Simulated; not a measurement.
Consider this structure.

```cif
data_structure
_symmetry_space_group_name_H-M 'P 1'
_symmetry_Int_Tables_number 1
_cell_length_a 10.0159
_cell_length_b 7.2994
_cell_length_c 6.5316
_cell_angle_alpha 90.000
_cell_angle_beta 90.000
_cell_angle_gamma 90.000
_cell_volume 477.52
loop_
_atom_site_label
_atom_site_type_symbol
_atom_site_fract_x
_atom_site_fract_y
_atom_site_fract_z
_atom_site_occupancy
Ti1 Ti 0.31021 0.24458 0.67483 1
Ti2 Ti 0.81021 0.25542 0.67483 1
Ti3 Ti 0.93775 0.50000 0.32423 1
Ti4 Ti 0.44050 0.50000 0.32265 1
Ti5 Ti 0.06187 0.50000 0.82983 1
Ti6 Ti 0.06385 0.00000 0.82427 1
Ti7 Ti 0.18830 0.28403 0.17614 1
Ti8 Ti 0.18830 0.71597 0.17614 1
Si1 Si 0.05078 0.74632 0.54949 1
Si2 Si 0.05078 0.25368 0.54949 1
Si3 Si 0.19684 0.00000 0.45046 1
Si4 Si 0.20069 0.50000 0.47445 1
Si5 Si 0.80092 0.50000 0.95716 1
Si6 Si 0.30923 0.50000 0.94002 1
Si7 Si 0.44562 0.24879 0.04355 1
Si8 Si 0.94562 0.25121 0.04355 1
B1 B 0.14622 0.00000 0.15475 1
Ti9 Ti 0.81021 0.74458 0.67483 1
Ti10 Ti 0.31021 0.75542 0.67483 1
Ti11 Ti 0.43775 0.00000 0.32423 1
Ti12 Ti 0.94050 0.00000 0.32265 1
Ti13 Ti 0.56187 0.00000 0.82983 1
Ti14 Ti 0.56385 0.50000 0.82427 1
Ti15 Ti 0.68830 0.78403 0.17614 1
Ti16 Ti 0.68830 0.21597 0.17614 1
Si9 Si 0.55078 0.24632 0.54949 1
Si10 Si 0.55078 0.75368 0.54949 1
Si11 Si 0.69684 0.50000 0.45046 1
Si12 Si 0.70069 0.00000 0.47445 1
Si13 Si 0.30092 0.00000 0.95716 1
Si14 Si 0.80923 0.00000 0.94002 1
Si15 Si 0.94562 0.74879 0.04355 1
Si16 Si 0.44562 0.75121 0.04355 1
B2 B 0.64622 0.50000 0.15475 1
```

Q: Give a crystallographic description of this input.

A: This is Ti₈Si₈B. The symmetry is that of Cm (No. 8), on a base-centred monoclinic lattice. The cell holds 34 atoms (16 Ti, 16 Si, 2 B), Z = 2. About every B there are four Ti and two Si (2.12 to 2.33 Å to Ti, 2.00 to 2.02 Å to Si). Some metal-metal contacts may not be counted. Counting atoms within bonding range gives coordination numbers of Ti 7 to 8 (mean 7.5) and Si 9 to 10 (mean 9.2). Some metal-metal contacts may not be counted. The bonds build a three-dimensional framework.

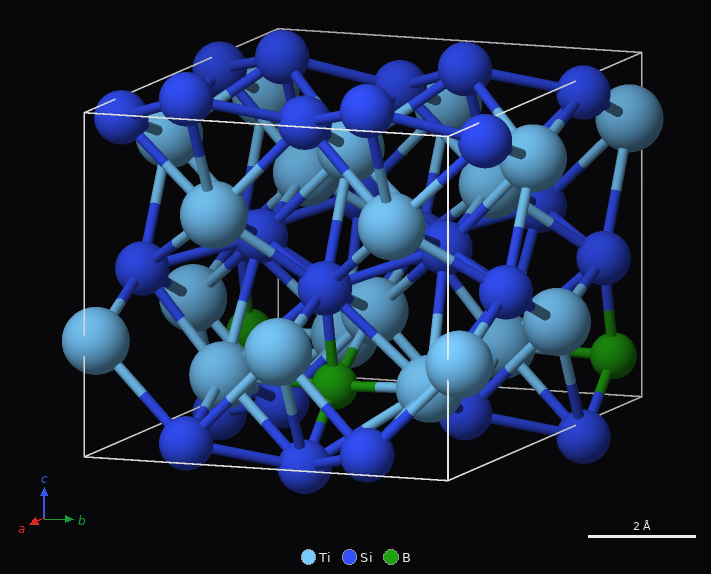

Ball-and-stick model, viewed slightly off an axis. The wireframe shows the conventional unit cell.

The structure comes from a structure listed in the Materials Project, repeated into a supercell with a point defect put in. Later steps of the study changed the cell or its atoms. It went into a calculation with the program.

The PBE path search behind this (17 atoms in its input) took 17 min of wall time on 4 threads of Arm Neoverse V1, with a peak memory of 2.9 GiB. The command was `dft run input.yaml --threads 4 --pin off --max-ram 10240MiB --backend cpu --events-out ev --progress --plain --runs-dir out`. The host was shared with other jobs. The program was a development build.
